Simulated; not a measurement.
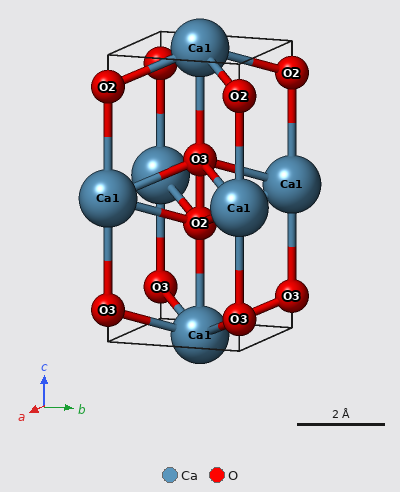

**Figure 1.** The structure (ball-and-stick view of the cell 2 times as large as that of the calculation, set on its symmetry axes, seen slightly off an axis; atoms are numbered from 1 in the order of the input). Near neighbours in the crystal (not all of them lie inside the picture): Ca has 10 O at 2.43 to 2.62 Å; O has 5 Ca at 2.43 to 2.62 Å and 1 O at 1.49 Å.

**Single-point calculation of CaO₂ (part 1 of 2)**

The run: single-point calculation of CaO₂ (I4/mmm, 3 atoms in the cell). Method and program: DFT, LC-wPBE, plane waves, PAW, no spin polarisation.

The structure derives from a Materials Project entry. The geometry comes from this level: r2SCAN. Figures and captions count atoms from 1; the log counts them from 0 in places.

The program's output:
```
Warning: output.stress: scf.convergence.dr2_threshold = 1e-7 eV (the SCF's general default) is looser than the 3e-10 eV advised for a printed stress (1e-10 eV for each atom of the cell: 3). What an SCF threshold leaves in a stress goes as its square root, and in the free energy as the threshold itself, and one threshold admits the most on a small cell: of the crystals measured, under no hybrid functional and no lock of the moments, on runs that ended without the residual-converged pass, on stresses that held no estimate of that error, the worst erred by over 100 MPa in a component at 1e-7 eV an atom and by under 5 at 1e-10. Set scf.convergence.dr2_threshold to 3e-10 eV or tighter. The threshold is an SCF's pass mark: one that does not reach it within its budget of iterations ends unconverged, or closes short of it on a stop that the run arms, and scf.convergence.dr2_threshold's page says what that costs each kind of run
Warning: output.stress: scf.exx.energy_threshold = 1e-6 eV is looser than the 3e-8 eV advised for a stress under a hybrid functional (1e-8 eV for each atom of the cell: 3). Every SCF of the exchange loop can meet its threshold on dr2 while the loop round them stops early: no threshold on dr2 bounds what that leaves in the stress. Set scf.exx.energy_threshold to 3e-8 eV or tighter. The threshold is the loop's pass mark: a loop that does not reach it within its budget of cycles ends unconverged, and scf.exx.energy_threshold's page has the law
scf.n_extra_bands = 4 over 11 filled bands (N_el = 22.0): the run solves 15 bands
Engine: dft, aarch64-unknown-linux-gnu
Pseudopotentials: kind: paw
Pseudopotential: Ca, paw, valence charge 10, recommended cutoff 420 eV (normal), Ca.paw
Pseudopotential: O, paw, valence charge 6, recommended cutoff 420 eV (normal), O.paw
Functional definition: LC-wPBE
  parameter omega = 0.4/bohr
  exchange = pbe_x_sr(omega) + exact_x_lr(omega)
  correlation = pbe_c
davidson cushion auto → on  (no smearing: the cushion is to keep the highest requested band from converging to the state above it; pin scf.eigensolver.cushion to override)
Crystal: 3 atoms, lattice volume = 35.968 Å³
Basis set: ecut = 420 eV, 719 PW (Γ), exchange–correlation on 60×60×60 points (8 copies of the dense FFT grid, shifted against one another)
Bands: 15, of which v1, the nominal top of the filled ones, is band 11 counted from 1 (10 counted from 0)
Symmetry: 16 space group operations
Space group: I4/mmm (ITA 139), of the structure as read, at distance tolerance 3.3e-5 Å
k-points: 59 of 512
Non-local potential: Ca, projectors of the file, l = 0: 3, l = 1: 2, l = 2: 2
Non-local potential: O, projectors of the file, l = 0: 2, l = 1: 2, l = 2: 1
PAW form: soft (Blöchl's): semilocal exchange-correlation on the pseudo side does not see the compensation charge
PAW frozen core: Ca, regenerated for the run's functional, and the local potential with it (the file was generated under x = pbe(κ = 0.804, μ = 0.2195149727645171), c = pbe(β = 0.06672455060314922))
PAW frozen core: O, regenerated for the run's functional, and the local potential with it (the file was generated under x = pbe(κ = 0.804, μ = 0.2195149727645171), c = pbe(β = 0.06672455060314922))
PAW one-centre angular grid: Ca, 110 points (default); XC on 64 Gauss nodes
PAW one-centre angular grid: O, 110 points (default); XC on 96 Gauss nodes
Initial density: superposition of atomic densities (neutral atoms: chi_scale 0, normalization atom), corrected by the library's trained network
Initial wavefunctions: pseudopotential atomic-orbital guess
Functional: x = pbe(κ = 0.804, μ = 0.2195149727645171), c = pbe(β = 0.06672455060314922), warm-up for x = pbe(κ = 0.804, μ = 0.2195149727645171) + 1 (exact − pbe) at long range (ω = 0.7558904498503081 Å⁻¹), c = pbe(β = 0.06672455060314922)
SCF iter   1: F=—  HF=-2952.389256 eV  |F-HF|=—  |Δ(HF+E_count)|=         —  Δρ=4.79e-3  dr2=2.96e-3  ethr=1.77e-3  ⟨swp⟩=8.6  Hψ=4799  notcnv=0
preconditioner: auto → none  [insulator: Δε(μ)=3.046 eV  Ē_g=17.089 eV  n_scr=10 (ndim 8)  ℏωp=27.7 eV  f_vac=0.000]
SCF iter   2: F=-2952.391081 eV  HF=-2952.390645 eV  |F-HF|=4.36e-4  |Δ(HF+E_count)|=   1.39e-3  Δρ=2.26e-3  dr2=6.60e-4  ethr=1.34e-5  ⟨swp⟩=3.7  Hψ=2631  notcnv=0  defer=4
SCF 1 stopped early in 2 iterations: F = -2952.391081 eV  dr2 = 6.60e-4
  greatest PAW one-centre occupation: 0.995 electrons in one spin orbital (limit 2), on the Ca atom at site 0 (counted from 0), in its partial waves of l = 0
Initial density: handed on by an earlier stage of this run
Initial wavefunctions: those handed on with the density
Functional: x = pbe(κ = 0.804, μ = 0.2195149727645171) + 1 (exact − pbe) at long range (ω = 0.7558904498503081 Å⁻¹), c = pbe(β = 0.06672455060314922)
Exchange kernel: α = 0.0000 at short range, 1.0000 at long range (ω = 0.7559 Å⁻¹), several ranges, Wigner–Seitz truncation, v(0) = 23989.6310 eV·Å³, q-mesh 8×8×8, nearest image of the exchange supercell L = 26.15 Å, pair-density grid 20×25×20, without the augmentation charges, whose exchange is taken in its separable form by FFT convolution over the k-point mesh (the finest that the files' search goes to), smooth part of the exact exchange by density-matrix convolution
Frozen-core exchange: fock
SCF iter   1: F=—  HF=-2955.842095 eV  |F-HF|=—  |Δ(HF+E_count)|=         —  Δρ=8.59e-3  dr2=2.96e-2  ethr=3.00e-5  ⟨swp⟩=7.1  Hψ=4341  notcnv=0
preconditioner: auto → none  [insulator: Δε(μ)=10.968 eV  Ē_g=26.243 eV  n_scr=10 (ndim 8)  ℏωp=27.7 eV  f_vac=0.000]
SCF iter   2: F=—  HF=-2955.829936 eV  |F-HF|=—  |Δ(HF+E_count)|=   1.22e-2  Δρ=4.06e-3  dr2=1.53e-2  ethr=3.00e-5  ⟨swp⟩=4.1  Hψ=3053  notcnv=0  defer=1
SCF iter   3: F=—  HF=-2955.890479 eV  |F-HF|=—  |Δ(HF+E_count)|=   6.05e-2  Δρ=3.23e-3  dr2=4.63e-3  ethr=1.19e-5  ⟨swp⟩=3.4  Hψ=2815  notcnv=0
iter 4 solved again at ethr=3.64e-7 eV; its pass at ethr=1.19e-5 eV (dr2=8.00e-5 eV) is discarded
SCF iter   4: F=—  HF=-2955.888912 eV  |F-HF|=—  |Δ(HF+E_count)|=   1.57e-3  Δρ=6.87e-4  dr2=1.14e-3  ethr=3.64e-7  ⟨swp⟩=3.0  Hψ=4677  notcnv=0
SCF iter   5: F=—  HF=-2955.893678 eV  |F-HF|=—  |Δ(HF+E_count)|=   4.77e-3  Δρ=8.01e-4  dr2=3.27e-4  ethr=3.61e-7  ⟨swp⟩=3.9  Hψ=2923  notcnv=0
SCF iter   6: F=—  HF=-2955.893581 eV  |F-HF|=—  |Δ(HF+E_count)|=   9.68e-5  Δρ=9.68e-5  dr2=9.65e-5  ethr=3.61e-7  ⟨swp⟩=4.1  Hψ=2870  notcnv=0
SCF iter   7: F=-2955.893956 eV  HF=-2955.894008 eV  |F-HF|=5.27e-5  |Δ(HF+E_count)|=   4.27e-4  Δρ=2.11e-4  dr2=2.54e-5  ethr=8.48e-9  ⟨swp⟩=4.1  Hψ=3282  notcnv=0
SCF 2 stopped early in 7 iterations: F = -2955.893956 eV  dr2 = 2.54e-5
  Residual-converged pass: ⟨swp⟩=3.2  Hψ=2309  notcnv=0  max |occ|·‖R‖ = 6.6e-6 eV (tolerance 6.7e-6 eV)  dr2=2.54e-5  dr2_onsite=1.35e-6  max |Δocc| = 0.0e0
hybrid outer 1: dexx = +8.826e-2 eV, tail = 2.15e-4 eV
Exchange kernel: α = 0.0000 at short range, 1.0000 at long range (ω = 0.7559 Å⁻¹), several ranges, Wigner–Seitz truncation, v(0) = 23989.6310 eV·Å³, q-mesh 8×8×8, nearest image of the exchange supercell L = 26.15 Å, pair-density grid 20×25×20, without the augmentation charges, whose exchange is taken in its separable form by FFT convolution over the k-point mesh (the finest that the files' search goes to), smooth part of the exact exchange by density-matrix convolution
Frozen-core exchange: fock
SCF iter   1: F=—  HF=-2955.894836 eV  |F-HF|=—  |Δ(HF+E_count)|=         —  Δρ=1.58e-4  dr2=1.32e-5  ethr=4.88e-6  ⟨swp⟩=2.8  Hψ=2106  notcnv=0
preconditioner: auto → none  [insulator: Δε(μ)=10.795 eV  Ē_g=26.199 eV  n_scr=10 (ndim 8)  ℏωp=27.7 eV  f_vac=0.000]
SCF iter   2: F=—  HF=-2955.894835 eV  |F-HF|=—  |Δ(HF+E_count)|=   9.31e-7  Δρ=3.85e-5  dr2=3.18e-6  ethr=4.49e-8  ⟨swp⟩=4.1  Hψ=2938  notcnv=0
SCF iter   3: F=—  HF=-2955.894846 eV  |F-HF|=—  |Δ(HF+E_count)|=   1.12e-5  Δρ=1.92e-5  dr2=2.98e-7  ethr=5.23e-10  ⟨swp⟩=4.1  Hψ=3416  notcnv=0
SCF iter   4: F=—  HF=-2955.894847 eV  |F-HF|=—  |Δ(HF+E_count)|=   9.94e-7  Δρ=9.60e-6  dr2=4.86e-8  ethr=3.70e-10  ⟨swp⟩=4.1  Hψ=2888  notcnv=0  defer=1
SCF iter   5: F=—  HF=-2955.894848 eV  |F-HF|=—  |Δ(HF+E_count)|=   1.13e-7  Δρ=2.08e-6  dr2=1.49e-9  ethr=1.09e-10  ⟨swp⟩=4.1  Hψ=3013  notcnv=0  defer=1
SCF iter   6: F=-2955.894848 eV  HF=-2955.894848 eV  |F-HF|=2.16e-10  |Δ(HF+E_count)|=  5.91e-10  Δρ=9.28e-7  dr2=3.57e-10  ethr=5.46e-12  ⟨swp⟩=4.0  Hψ=2753  notcnv=0  defer=4
SCF 3 converged in 6 iterations: F = -2955.894848 eV  dr2 = 3.57e-10
  Residual-converged pass: ⟨swp⟩=3.0  Hψ=1963  notcnv=0  max |occ|·‖R‖ = 5.1e-7 eV (tolerance 5.1e-7 eV)  dr2=3.56e-10  dr2_onsite=1.51e-11  max |Δocc| = 0.0e0
hybrid outer 2: dexx = +1.985e-5 eV, tail = 3.85e-7 eV, Δε = 1.31e-2 eV (about 7.19e-4 eV left of the loop's levels), ΔF = 1.82e-2 eV/Å (tail 4.00e-3)
Exchange kernel: α = 0.0000 at short range, 1.0000 at long range (ω = 0.7559 Å⁻¹), several ranges, Wigner–Seitz truncation, v(0) = 23989.6310 eV·Å³, q-mesh 8×8×8, nearest image of the exchange supercell L = 26.15 Å, pair-density grid 20×25×20, without the augmentation charges, whose exchange is taken in its separable form by FFT convolution over the k-point mesh (the finest that the files' search goes to), smooth part of the exact exchange by density-matrix convolution
Frozen-core exchange: fock
SCF iter   1: F=—  HF=-2955.894850 eV  |F-HF|=—  |Δ(HF+E_count)|=         —  Δρ=2.74e-6  dr2=2.01e-9  ethr=8.76e-9  ⟨swp⟩=3.1  Hψ=2119  notcnv=0
preconditioner: auto → none  [insulator: Δε(μ)=10.791 eV  Ē_g=26.197 eV  n_scr=10 (ndim 8)  ℏωp=27.7 eV  f_vac=0.000]
SCF iter   2: F=-2955.894850 eV  HF=-2955.894850 eV  |F-HF|=3.01e-10  |Δ(HF+E_count)|=   1.01e-8  Δρ=1.83e-6  dr2=6.12e-10  ethr=4.62e-12  ⟨swp⟩=4.5  Hψ=3501  notcnv=0  defer=2
SCF 4 converged in 2 iterations: F = -2955.894850 eV  dr2 = 6.12e-10
  Residual-converged pass: ⟨swp⟩=2.3  Hψ=1772  notcnv=0  max |occ|·‖R‖ = 5.1e-7 eV (tolerance 5.1e-7 eV)  dr2=6.13e-10  dr2_onsite=5.63e-11  max |Δocc| = 0.0e0
```

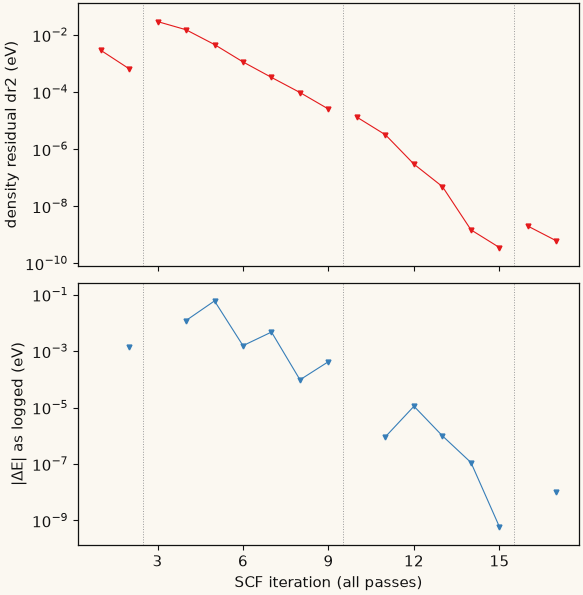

**Figure 2.** Convergence of the self-consistent field: density residual dr2 and size of the energy change against the SCF iteration. The run starts with a semilocal functional; after that each stretch between dotted lines is one SCF of the hybrid functional between two exact rebuilds of the exchange operator by the outer loop. Early passes are stopped at a loose threshold. The passes take 2, 7, 6 and 2 iterations.

```
hybrid outer 3: dexx = +1.323e-8 eV, tail = 2.35e-9 eV, Δε = 1.61e-4 eV (about 1.97e-5 eV left of the loop's levels), ΔF = 1.24e-4 eV/Å (tail 2.45e-4)
the search or the solves at the SCF's close seem to have found levels that the self-consistency loop had missed (the run counts 4). By its estimate they hold under 1e-12 electrons; where the run keeps them, the occupations were computed again with them
hybrid SCF converged: 3 outer / 15 inner (+2 warm-up), last move |dexx| = 1.32e-8 eV, tail = 2.35e-9 eV
Stability not checked: this state was not tested for a lower state beside it, because the functional holds exact exchange (a hybrid, or Hartree-Fock), whose exchange loop this test does not read (fock_operator; see scf.lower_state_search)
Free energy (F): -2955.894850 eV
Frozen-core exchange: fock
Harris-Foulkes:  -2955.894850 eV  (|F-HF|=3.01e-10)
Internal energy: -2955.894850 eV  (E = F + TS)
E sigma→0 (E₀):  -2955.894850 eV
Fermi energy:    3.665302 eV
--- Per-component energies (eV) ---
  E_band       = -242.970674
  E_kinetic    = 628.860080
  E_local      = -1263.323844  (includes V_loc(G=0)·N_el)
  E_nonlocal   = 159.894557
  E_hartree    = 422.413942
  E_xc         = -180.606479
  E_vxc        = -253.107683  (∫ρ·V_xc dr)
  E_exx        = -119.483506  (= α·E_x^exact, valence–valence)
  E_paw        = -1163.102012  (= ΣΔE_a)
  E_vpaw       = -121.159536  (= ΣTr[D̂ρ^β])
  E_aug_tail   = 0.004914  (compensation charges beyond the density's cutoff)
  E_ewald      = -1440.566378
  E_core_change = 0.013875  (= ΣΔE_core)
  E_smearing   = -0.000000  (= −TS)
  E_closure    = -0.000000  (closes the sum)
  Σ components = -2955.894850   (vs F -2955.894850, Δ=4.55e-13)
```

The LC-wPBE single point behind this (3 atoms in its input) needed 50 s of wall time on 2 threads of Arm Neoverse V2, with a peak memory of 1.8 GiB. The command was `dft run input.yaml --threads 2 --pin off --max-ram 2211MiB --backend cpu --events-out ev --progress --plain --runs-dir out`. The host was shared, so the time is rough. The program was a development build.
